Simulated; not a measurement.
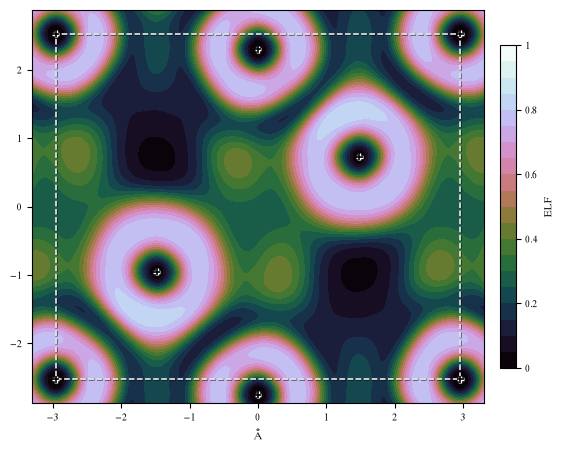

The electron localisation function on a plane through atoms (crosses mark nuclei in the plane).

Theory: DFT PBE, scalar-relativistic, plane waves, PAW.

Candidates:
A. CdHg$_{2}$Te$_{4}$, a = 4.34 Å, b = 4.34 Å, c = 11.61 Å, α = 90.00°, β = 90.00°, γ = 90.00°. Space group P-4m2; a cell that goes back to a database of computed crystals (as listed there, or changed since), not necessarily the ambient phase; PAW files of the earlier set (soft_1).
B. TaN, a = 2.92 Å, b = 5.91 Å, c = 2.92 Å, α = 90.00°, β = 120.00°, γ = 90.00°. Space group P2₁; a point of a scan over the structure, not its minimum; not relaxed (largest force 1.4 eV/Å); PAW files of the earlier set (soft_1).
C. SrTiO$_{3}$, a = 3.94 Å, b = 3.94 Å, c = 3.94 Å, α = 90.00°, β = 90.00°, γ = 90.00°. Space group P4mm; a point of a scan over the structure, not its minimum; not relaxed (largest force 1.5 eV/Å); computed pressure about 4 GPa in this cell; computed without spin polarisation; PAW files of the earlier set (soft_1).

Q: Which candidate gave the map?

A: Candidate B: TaN on the (101) plane of the conventional cell, which holds Ta and N. Ta–N (2.16 Å): the ELF peaks at about 0.80 in the valence shell of N, 0.6 Å from its nucleus, and is about 0.20 at the midpoint; no localised pair shows between them.

Timing: 3 timed runs behind this (PBE single point; inputs of 4 to 7 atoms) took 21 s to 2.2 min of wall time each, on 2 threads of Arm Neoverse N1. Launch command: `dft run input.yaml --threads 2 --pin off --max-ram 4096MiB --backend cpu --events-out ev --progress --plain --runs-dir out`. The hosts were shared, so the times are rough. The program was a development build.
